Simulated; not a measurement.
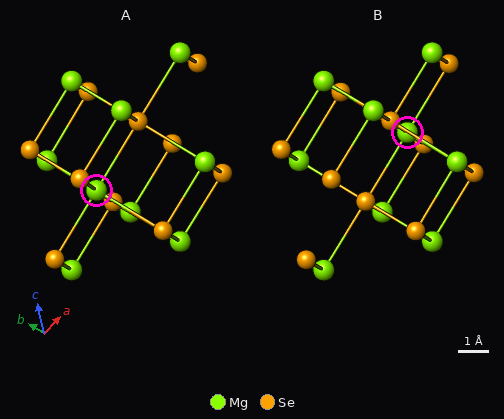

The two relaxed end points of a path for a defect cell of composition Mg$_{7}$Se$_{8}$ with a Mg vacancy (15 atoms in the cell). Style: ball-and-stick. Shown: the atoms within 5.0 Å of the middle of the path, slightly off an axis. The moving atom is ringed, with any periodic copies. Bonds to atoms that aren't drawn are left out.

These are results of DFT, PAW plane waves, PBE, not measurements.

Input
```yaml
crystal:
  lattice:
    - [0.0, 5.538896, 5.538896]
    - [5.538896, 0.0, 5.538896]
    - [5.538896, 5.538896, 0.0]
  atoms:
    - { symbol: Mg, position: [-0.00523293, 0.0020127, -0.00072548] }
    - { symbol: Se, position: [0.24211963, 0.25610376, 0.24877768] }
    - { symbol: Mg, position: [0.00281684, -0.0019366, 0.4992941] }
    - { symbol: Se, position: [0.24464546, 0.25450118, 0.75393222] }
    - { symbol: Mg, position: [-0.00031814, 0.49962673, 0.00021516] }
    - { symbol: Se, position: [0.25001189, 0.74916846, 0.25055431] }
    - { symbol: Se, position: [0.25073857, 0.74699631, 0.74817993] }
    - { symbol: Mg, position: [0.49705016, -0.00347422, -0.00036549] }
    - { symbol: Se, position: [0.74695532, 0.25480939, 0.24794094] }
    - { symbol: Mg, position: [0.50396204, -0.00488151, 0.50451709] }
    - { symbol: Se, position: [0.75344743, 0.24617005, 0.74888982] }
    - { symbol: Mg, position: [0.50525274, 0.49867097, 0.001976] }
    - { symbol: Se, position: [0.75283282, 0.74470887, 0.25135462] }
    - { symbol: Mg, position: [0.50239252, 0.50086125, 0.50270341] }
    - { symbol: Se, position: [0.74662811, 0.75089245, 0.75147394] }
kpoints:
  mp_grid: { grid: [2, 2, 2] }
magnetization:
  spin_polarized: false
scf:
  occupations: { method: cold, width: 0.15 }
hamiltonian:
  pseudopotentials: { kind: paw }
  xc: pbe
basis:
  ecutwfc: 420
neb:
  images: 3
  relax_end_points: true
  climbing: true
  f_tol: 0.1
  max_iterations: 40
  order_check: false
  final_atoms:
    - { symbol: Mg, position: [-0.00523293, 0.0020127, -0.00072548] }
    - { symbol: Se, position: [0.24211963, 0.25610376, 0.24877768] }
    - { symbol: Mg, position: [0.00281684, -0.0019366, 0.4992941] }
    - { symbol: Se, position: [0.24464546, 0.25450118, 0.75393222] }
    - { symbol: Mg, position: [-0.00031814, 0.49962673, 0.00021516] }
    - { symbol: Se, position: [0.25001189, 0.74916846, 0.25055431] }
    - { symbol: Se, position: [0.25073857, 0.74699631, 0.74817993] }
    - { symbol: Mg, position: [0.49705016, -0.00347422, -0.00036549] }
    - { symbol: Se, position: [0.74695532, 0.25480939, 0.24794094] }
    - { symbol: Mg, position: [0.50396204, -0.00488151, 0.50451709] }
    - { symbol: Se, position: [0.75344743, 0.24617005, 0.74888982] }
    - { symbol: Mg, position: [0.50525274, 0.49867097, 0.001976] }
    - { symbol: Se, position: [0.75283282, 0.74470887, 0.25135462] }
    - { symbol: Mg, position: [1.00336225, 0.4984587, 0.50050478] }
    - { symbol: Se, position: [0.74662811, 0.75089245, 0.75147394] }
```

Run as
```bash
dft run input.yaml --threads 4 --pin off --max-ram 8192MiB --backend cpu --events-out ev --progress --plain --runs-dir out
```

Predict the minimum-energy path and its barrier.

The barrier is about 0.99 eV in both directions, with image 2 at the top; the ends have the same energy. It is a vacancy jump: a nearby atom moves into the empty site and leaves its own site empty. A Mg atom travels furthest, 3.92 Å from end to end, along +a, on a straight line. At the highest image its nearest neighbour (Se) is 2.41 Å away, against 2.76 Å at the start, and the surrounding atoms stand up to 0.43 Å off the mean of their end positions. The band converged in 5 iterations. The largest component of the band force went from 6.3 to 0.066 eV/Å. The climbing image converged on the top of the path. Its curvatures weren't checked. The force threshold of 0.1 eV/Å is loose, so the barrier is approximate.

Energies of the converged images:

```tsv
image	path (Å)	E (eV)
0	0.00	0.000
1	1.08	0.392
2	2.16	0.989
3	3.23	0.393
4	4.31	0.000
```

The geometry at the top of the path:

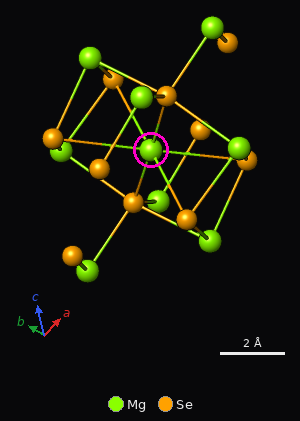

Limits of the set-up: the k-point mesh may be coarse for a cell with partly filled bands; the periodic images lie only 7.8 Å apart, so the values are limited by the cell's size.

The run behind this (15 atoms in its input) took 2.4 min (wall time) on 4 threads of Arm Neoverse V2, with a peak memory of 1.8 GiB. The host was shared, and the program was a development build.
